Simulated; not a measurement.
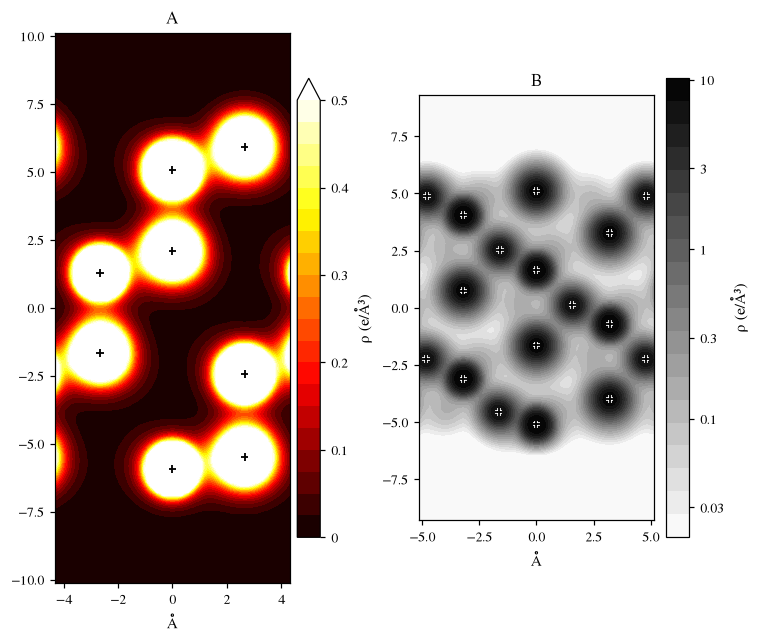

The valence pseudo-density of 2 systems, each on a plane through atoms (crosses mark nuclei in the plane).

Level of theory: DFT PBEsol, scalar-relativistic, plane waves, PAW.

System 1: TiPbO3 (slab), the (110) plane of the calculation cell, a cut from vacuum to vacuum. Built by placing these elements on a known structure type; computed without spin polarisation.

System 2: CdHgTe2 (slab), the (110) plane of the calculation cell, a cut from vacuum to vacuum. 

```cif
data_structure
_symmetry_space_group_name_H-M 'P 1'
_symmetry_Int_Tables_number 1
_cell_length_a 4.5990
_cell_length_b 4.5990
_cell_length_c 27.1761
_cell_angle_alpha 90.000
_cell_angle_beta 90.000
_cell_angle_gamma 120.000
_cell_volume 497.79
loop_
_atom_site_label
_atom_site_type_symbol
_atom_site_fract_x
_atom_site_fract_y
_atom_site_fract_z
_atom_site_occupancy
Cd1 Cd 0.66667 0.33333 0.28724 1
Te1 Te 0.00000 0.00000 0.30312 1
Hg1 Hg 0.00000 0.00000 0.41526 1
Te2 Te 0.33333 0.66667 0.44399 1
Cd2 Cd 0.33333 0.66667 0.55242 1
Te3 Te 0.66667 0.33333 0.58172 1
Hg2 Hg 0.66667 0.33333 0.69189 1
Te4 Te 0.00000 0.00000 0.72312 1
```

Question: Which map belongs to which system?

Answer: Panel A is system 2, CdHgTe2: the plane holds Cd, Te and Hg. Cd–Te (2.69 Å): the density is about 0.42 e/Å³ at the midpoint. Panel B is system 1, TiPbO3: the plane holds Ti, Pb and O. Ti–O (1.74 Å): ρ is about 1.3 e/Å³ halfway.

Wall time of the runs: PBEsol relaxation (8 atoms), 80 s; PBEsol single point (25 atoms), 5.4 min. They ran on 4 threads of Arm Neoverse V2. Launch command: `dft run input.yaml --threads 4 --pin off --max-ram 9216MiB --backend cpu --events-out ev --progress --plain --runs-dir out`. The times give a sense of scale, and aren't a controlled comparison. The hosts were shared, so the times are rough. The program was a development build.
